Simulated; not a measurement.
Geometry relaxation of Sn₉O₁₆ (part 2 of 3)

Sn₉O₁₆ (defect cell, 25 atoms in the cell); DFT PBE, scalar-relativistic, plane waves, PAW, no spin polarisation; cutoff 420 eV, 3×3×3 k-mesh, Gaussian smearing of 0.01 eV. The structure derives from a Materials Project entry. It belongs to a series of runs on one base structure; here: Sn interstitial, charge +0, atoms relaxed at the host's cell.

### What the program printed, continued
```
relax step  13: F+E_penalty+E_count = -63289.72775357 eV  Δ(F+E_penalty+E_count) = -3.167e-3 eV  max|allowed force component| = 3.741e-2 eV/Å  Δτ_max = 0.0340 Å  (6 SCF iters, dr2 threshold 2.10e-6 eV, accepted)
preconditioner: auto → Resta (q_TF=auto, 2.592 Å⁻¹)  ε∞=3.7  [insulator: Δε(μ)=0.555 eV  Ē_g=19.218 eV  σ=0.010 eV  W_gap=1.00  n_scr=84 (ndim 8)  ℏωp=31.8 eV  f_vac=0.021  D(μ)=0.00/eV (n_scr^D=0)  ε∞_Penn≈3.7]
SCF 14 converged in 7 iterations: F = -63289.728646 eV  dr2 = 4.38e-8
relax step  14: F+E_penalty+E_count = -63289.72864564 eV  Δ(F+E_penalty+E_count) = -8.921e-4 eV  max|allowed force component| = 3.981e-2 eV/Å  Δτ_max = 0.0107 Å  (7 SCF iters, accepted)
preconditioner: auto → Resta (q_TF=auto, 2.592 Å⁻¹)  ε∞=3.7  [insulator: Δε(μ)=0.564 eV  Ē_g=19.219 eV  σ=0.010 eV  W_gap=1.00  n_scr=84 (ndim 8)  ℏωp=31.8 eV  f_vac=0.021  D(μ)=0.00/eV (n_scr^D=0)  ε∞_Penn≈3.7]
SCF 15 converged in 7 iterations: F = -63289.728606 eV  dr2 = 2.83e-8
relax step  15: F+E_penalty+E_count = -63289.72860631 eV  Δ(F+E_penalty+E_count) = +3.934e-5 eV  max|allowed force component| = 5.906e-2 eV/Å  Δτ_max = 0.0128 Å  (7 SCF iters, rejected (line search))
SCF iter   1: F=—  HF=-63289.729180 eV  |F-HF|=—  |Δ(HF+E_count)|=         —  Δρ=6.21e-4  dr2=5.76e-4  ethr=2.48e-6  ⟨swp⟩=3.0  Hψ=3531  notcnv=0  defer=263
preconditioner: auto → Resta (q_TF=auto, 2.592 Å⁻¹)  ε∞=3.7  [insulator: Δε(μ)=0.558 eV  Ē_g=19.220 eV  σ=0.010 eV  W_gap=1.00  n_scr=84 (ndim 8)  ℏωp=31.8 eV  f_vac=0.021  D(μ)=0.00/eV (n_scr^D=0)  ε∞_Penn≈3.7]
SCF iter   2: F=—  HF=-63289.729077 eV  |F-HF|=—  |Δ(HF+E_count)|=   1.03e-4  Δρ=3.17e-4  dr2=1.33e-4  ethr=2.60e-7  ⟨swp⟩=2.0  Hψ=3497  notcnv=0  defer=263
SCF iter   3: F=—  HF=-63289.729065 eV  |F-HF|=—  |Δ(HF+E_count)|=   1.17e-5  Δρ=1.54e-4  dr2=4.28e-5  ethr=5.97e-8  ⟨swp⟩=2.1  Hψ=2920  notcnv=0  defer=263
SCF iter   4: F=—  HF=-63289.728957 eV  |F-HF|=—  |Δ(HF+E_count)|=   1.09e-4  Δρ=3.01e-5  dr2=2.45e-6  ethr=1.93e-8  ⟨swp⟩=2.0  Hψ=2898  notcnv=0  defer=263
SCF iter   5: F=—  HF=-63289.728957 eV  |F-HF|=—  |Δ(HF+E_count)|=   2.42e-7  Δρ=1.88e-5  dr2=9.43e-7  ethr=1.10e-9  ⟨swp⟩=2.1  Hψ=2767  notcnv=0  defer=263
SCF iter   6: F=-63289.728957 eV  HF=-63289.728957 eV  |F-HF|=9.24e-9  |Δ(HF+E_count)|=   1.34e-7  Δρ=5.13e-6  dr2=5.24e-8  ethr=4.50e-11  ⟨swp⟩=13.1  Hψ=14876  notcnv=0
SCF 16 converged in 6 iterations: F = -63289.728957 eV  dr2 = 5.24e-8
relax step  16: F+E_penalty+E_count = -63289.72895696 eV  Δ(F+E_penalty+E_count) = -3.113e-4 eV  max|allowed force component| = 8.950e-3 eV/Å  Δτ_max = 0.0062 Å  (6 SCF iters, accepted)
```

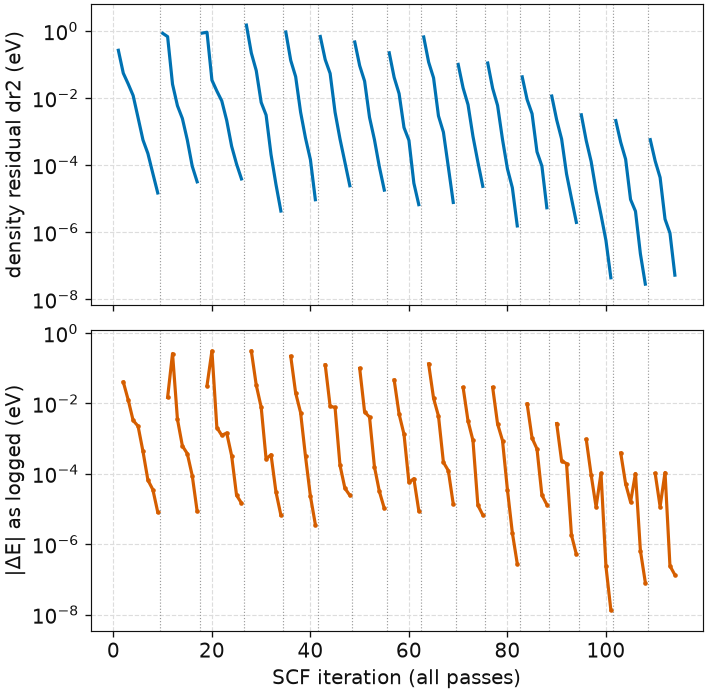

Convergence of the self-consistent field: density residual dr2 and size of the energy change against the SCF iteration. The dotted lines part the SCF passes of the relaxation: geometry steps, rejected trials and re-solves on a re-selected basis. The 16 passes take 6 to 9 iterations each, 114 in all.

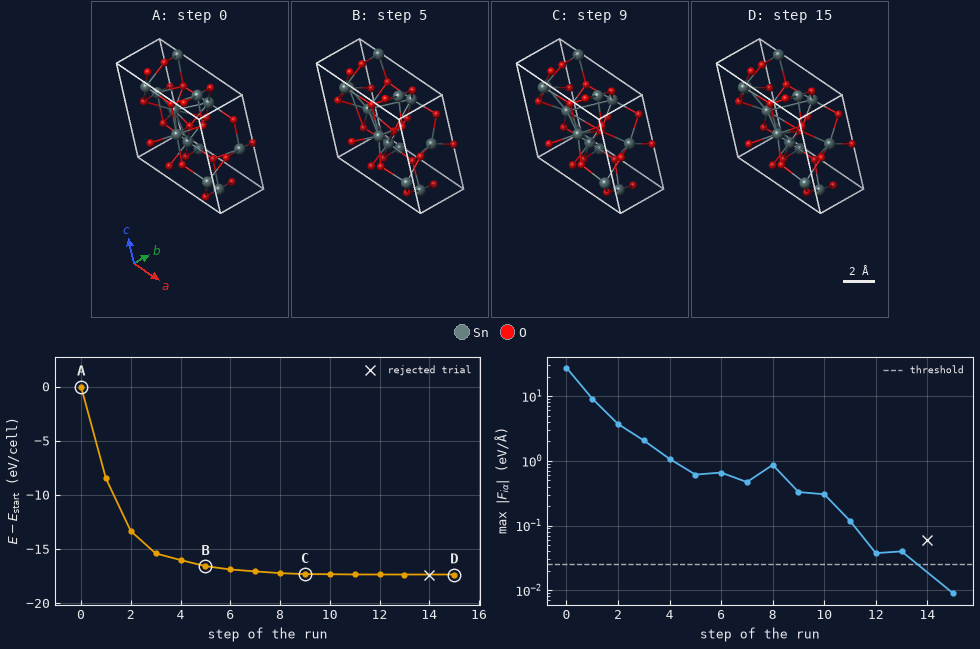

Frames of the relaxation (ball-and-stick view of the cell of the calculation (origin shifted), seen slightly off an axis) above the curves, on which the letters mark them (the first geometry is step 0 here and step 1 in the log).

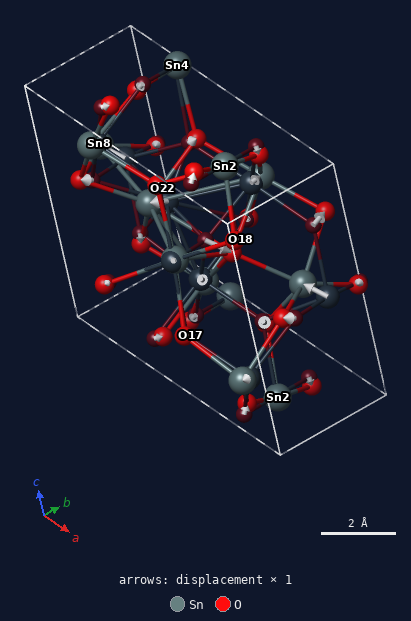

Start (faint) and end (solid) with the displacements as white arrows, at true length (ball-and-stick view of the cell of the calculation (origin shifted), seen slightly off an axis). O13 moves most: 0.81 Å. By element the largest moves are O 0.81 Å, Sn 0.76 Å. The lattice vectors keep their values. Distances before and after: Sn3–O13 3.664 → 2.117 Å, Sn3–O20 1.980 → 2.888 Å, O13–Sn25 1.729 → 2.623 Å, Sn3–O19 2.085 → 2.888 Å. New near contacts form: Sn3–O13 (3.66 → 2.12 Å). Near contacts open: O13–Sn25 (1.73 → 2.62 Å), Sn3–O19 (2.08 → 2.89 Å), Sn3–O20 (1.98 → 2.89 Å). Among the angles that change: Sn1–O13–Sn25 111.4° → 66.2°, O11–Sn3–O15 176.2° → 141.4°, O23–Sn3–O24 103.7° → 133.7°. The energy falls by 17.354 eV per cell of the calculation in 15 geometry steps. Largest force component: 27 eV/Å at the start, 0.0089 eV/Å at the end. The line search rejected the trial step at point 14 (counted from 0) and went back. (Atoms are counted from 1 in the order of the input.)

```
SCF converged after 6 iterations
Free energy (F): -63289.728957 eV
Harris-Foulkes:  -63289.728957 eV  (|F-HF|=9.24e-9)
Internal energy: -63289.728957 eV  (E = F + TS)
E sigma→0 (E₀):  -63289.728957 eV
Fermi energy:    12.314496 eV
--- Per-component energies (eV) ---
  E_band       = -398.745848
  E_kinetic    = 4531.659296
  E_local      = -11671.605651  (includes V_loc(G=0)·N_el)
  E_nonlocal   = 504.204538
  E_hartree    = 6249.167082
  E_xc         = -4610.966782
  E_vxc        = -2362.377290  (∫ρ·V_xc dr)
  E_paw        = -39841.763224  (= ΣΔE_a)
  E_vpaw       = -3898.999699  (= ΣTr[D̂ρ^β])
  E_aug_tail   = 0.039124  (compensation charges beyond the density's cutoff)
  E_ewald      = -18450.463340
  E_smearing   = -0.000000  (= −TS)
  E_closure    = 0.000000  (closes the sum)
  Σ components = -63289.728957   (vs F -63289.728957, Δ=0.00e0)
--- Forces (eV/Å), atoms counted from 1 ---
  atom   1  Sn    -0.00128154     0.00576850     0.00022214
  atom   2  Sn     0.00215907    -0.00026759     0.00034893
  atom   3  Sn     0.00482975    -0.00312528    -0.00034592
  atom   4  Sn     0.00082968     0.00006725    -0.00071102
  atom   5  Sn     0.00119327    -0.00014579     0.00245456
  atom   6  Sn     0.00098986    -0.00140450    -0.00179898
  atom   7  Sn    -0.00215661    -0.00025638     0.00260368
  atom   8  Sn    -0.00250360     0.00044814    -0.00242947
  atom   9  O     -0.00019427     0.00142943    -0.00049625
  atom  10  O      0.00046341    -0.00209705     0.00033709
  atom  11  O     -0.00203250     0.00656292    -0.00035852
  atom  12  O      0.00149200    -0.00069370    -0.00016506
  atom  13  O     -0.00378019     0.00025847    -0.00030198
  atom  14  O     -0.00209060     0.00043139     0.00010684
  atom  15  O      0.00204021    -0.00044152    -0.00008892
  atom  16  O     -0.00162796     0.00093923     0.00059901
  atom  17  O      0.00096039     0.00020118     0.00099083
  atom  18  O     -0.00001986     0.00009726    -0.00148015
  atom  19  O     -0.00118779    -0.00000508    -0.00009070
  atom  20  O     -0.00047315     0.00030587     0.00120999
  atom  21  O     -0.00035022    -0.00049614     0.00006403
  atom  22  O     -0.00039511    -0.00053792    -0.00005374
  atom  23  O      0.00141003     0.00110954    -0.00062036
  atom  24  O      0.00222041     0.00089412     0.00147144
  atom  25  Sn    -0.00047485    -0.00894653    -0.00146746
  max |Σ_I F_I| component: 9.58e-5 eV/Å
--- Band table (eV; the first three rows and the last of 14) ---
  k-point 0: bands = ["-10.9828", "-10.7832", "-10.7551", "-10.6462", "-10.5820", "-10.5282", "-10.5154", "-10.4922", "-10.4685", "-10.3095", "-10.2899", "-10.2513", "-10.1412", "-10.1134", "-10.1050", "-10.0751", "-10.0478", "-10.0259", "-10.0154", "-9.9984", "-9.9831", "-9.9511", "-9.9281", "-9.9027", "-9.8901", "-9.8893", "-9.8750", "-9.8734", "-9.8440", "-9.8403", "-9.8250", "-9.8201", "-9.8091", "-9.8075", "-9.8023", "-9.7607", "-9.6968", "-9.6722", "-9.6110", "-9.6023", "-9.5296", "-9.3724", "-9.3282", "-9.2089", "-9.1907", "-8.7132", "-7.3702", "-7.1564", "-7.0751", "-6.9600", "-6.8900", "-6.8495", "-6.6589", "-6.6389", "-6.4995", "-6.2479", "-6.2181", "-6.1609", "-5.6234", "-5.4392", "-5.2098", "2.0623", "2.6700", "2.9101", "3.0881", "3.1723", "3.4135", "3.6503", "4.0518", "5.4050", "5.7383", "5.8322", "5.8628", "5.9275", "6.0280", "6.3116", "6.3188", "6.4432", "6.5638", "6.6405", "6.6803", "7.0107", "7.0277", "7.1350", "7.2358", "7.2990", "7.4299", "7.5108", "7.6947", "7.7571", "7.7703", "7.9742", "8.0848", "8.2958", "8.6790", "8.6985", "8.8444", "8.8916", "8.9582", "9.0434", "9.1089", "9.1325", "9.1865", "9.2164", "9.3484", "9.4050", "9.4919", "9.6000", "9.8977", "10.0111", "11.7453", "12.5931", "13.7496", "14.6226", "14.7086", "15.1200", "15.4568", "15.5683", "15.5738", "16.0227", "16.0939", "17.2173", "17.5308", "17.9456", "18.3378", "18.4943", "18.9217", "19.0091", "19.5284", "19.5501", "19.6889", "19.7512", "19.9275", "20.1155", "20.3667", "20.5029"]
  k-point 1: bands = ["-10.9175", "-10.8533", "-10.7536", "-10.6595", "-10.6093", "-10.5780", "-10.5507", "-10.4745", "-10.4196", "-10.3574", "-10.2480", "-10.1707", "-10.1562", "-10.0945", "-10.0827", "-10.0620", "-10.0558", "-10.0371", "-10.0030", "-9.9906", "-9.9801", "-9.9619", "-9.9414", "-9.9154", "-9.8993", "-9.8803", "-9.8726", "-9.8641", "-9.8478", "-9.8389", "-9.8335", "-9.8130", "-9.8091", "-9.8055", "-9.7998", "-9.7666", "-9.6974", "-9.6717", "-9.6031", "-9.5828", "-9.5218", "-9.3866", "-9.3310", "-9.2076", "-9.1906", "-8.5393", "-7.9779", "-7.3315", "-7.0404", "-6.9031", "-6.8774", "-6.8272", "-6.6908", "-6.5725", "-6.2835", "-6.0876", "-6.0403", "-5.8591", "-5.6956", "-5.5928", "-5.3717", "1.9388", "2.3357", "2.4535", "2.5006", "3.3738", "4.2199", "4.3166", "4.5813", "5.1294", "5.5617", "5.5991", "5.7582", "6.0987", "6.1955", "6.2678", "6.3729", "6.5341", "6.5831", "6.6458", "6.7510", "6.9326", "7.0384", "7.1640", "7.1848", "7.3442", "7.4006", "7.5349", "7.6199", "7.6927", "7.8143", "7.8754", "8.0893", "8.1563", "8.2638", "8.6544", "8.7657", "8.8136", "8.9265", "9.0170", "9.0688", "9.1485", "9.1800", "9.2957", "9.3531", "9.4469", "9.4530", "9.5836", "9.7636", "10.7915", "11.7417", "12.8663", "13.6208", "14.1765", "14.5801", "14.8452", "15.1005", "15.9297", "16.0361", "16.2283", "16.6087", "17.1828", "17.3933", "17.5855", "18.0361", "18.3492", "18.5179", "18.9841", "19.1994", "19.3739", "19.5923", "19.8861", "20.1138", "20.3406", "20.5012", "20.7412"]
  k-point 2: bands = ["-10.9386", "-10.8303", "-10.7977", "-10.7113", "-10.6442", "-10.5783", "-10.5165", "-10.4579", "-10.3617", "-10.3122", "-10.2531", "-10.1734", "-10.1458", "-10.1028", "-10.0771", "-10.0594", "-10.0456", "-10.0320", "-10.0044", "-9.9937", "-9.9824", "-9.9513", "-9.9365", "-9.9088", "-9.8952", "-9.8819", "-9.8747", "-9.8665", "-9.8490", "-9.8375", "-9.8247", "-9.8150", "-9.8106", "-9.8068", "-9.7992", "-9.7666", "-9.6891", "-9.6764", "-9.6008", "-9.5876", "-9.5201", "-9.3838", "-9.3364", "-9.2082", "-9.2005", "-8.4874", "-7.7740", "-7.4854", "-7.3676", "-6.9887", "-6.9263", "-6.8042", "-6.6533", "-6.5693", "-6.5108", "-6.1289", "-5.8881", "-5.7703", "-5.5869", "-5.5306", "-5.2612", "2.2832", "2.5204", "2.8480", "2.9665", "3.2455", "3.6383", "4.0735", "4.2967", "5.1259", "5.3016", "5.5434", "5.5733", "5.8315", "5.9069", "6.0523", "6.2348", "6.2831", "6.4076", "6.5206", "6.7463", "6.7662", "7.0061", "7.1521", "7.2421", "7.3933", "7.4867", "7.5504", "7.7449", "7.8828", "8.1386", "8.1984", "8.3525", "8.5209", "8.5841", "8.6633", "8.7179", "8.8142", "8.8652", "8.9594", "8.9996", "9.0542", "9.1576", "9.2341", "9.2998", "9.3914", "9.6068", "9.6345", "9.7531", "10.9359", "11.9628", "12.9171", "13.8832", "14.2805", "14.6392", "15.0313", "15.4798", "15.8278", "15.9330", "16.0098", "16.3478", "17.2230", "17.4034", "17.7050", "18.1921", "18.3639", "18.7057", "18.8857", "19.0855", "19.2250", "19.5350", "19.7747", "19.8638", "20.2234", "20.4467", "20.6609"]
```

A run of the PBE relaxation behind this (25 atoms in its input) took 7.6 min on 4 threads of Arm Neoverse V2, with a peak memory of 1.4 GiB. The command was `dft run input.yaml --threads 4 --pin off --max-ram 10240MiB --backend cpu --events-out ev --progress --plain --runs-dir out`. The machine was shared, and the program was a development build.
